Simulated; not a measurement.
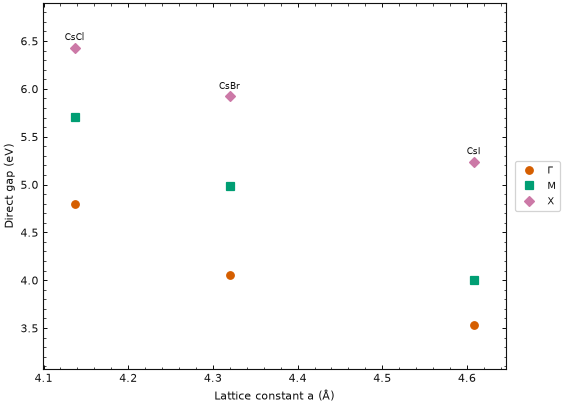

Direct gap at each named k point, for three CsCl-type crystals against the lattice constant, each in a cell relaxed with r2SCAN. All by the program with LDA, without spin-orbit coupling, no moments; potentials: built-in PAW set.

Question: How does the value at Γ change from Cl to I?

Answer: CsCl 4.80, CsBr 4.05 and CsI 3.54 eV: it falls at each step to the heavier element.

| compound | a (Å) | k mesh | Γ (eV) | M (eV) | X (eV) | smallest gap found (eV) |
| --- | --- | --- | --- | --- | --- | --- |
| CsCl | 4.137 | 6×6×6 | 4.80 | 5.70 | 6.43 | 4.80 |
| CsBr | 4.320 | 6×6×6 | 4.05 | 4.99 | 5.92 | 4.04 |
| CsI | 4.608 | 6×6×6 | 3.54 | 4.01 | 5.24 | 3.44 |

The PAW data sets were made with another functional. LDA, GGA and most meta-GGA functionals understate gaps. Spin-orbit coupling is left out, which matters for Cs, I and Br. In CsI the smallest gap is indirect or lies off these points.

Cost: 3 timed runs behind this (LDA single point; inputs of 2 atoms) needed 0.82 to 1.5 s of wall time each, on 2 threads of Arm Neoverse V1 or Arm Neoverse V2 (where recorded). Some hosts were shared with other jobs. The program was a development build.
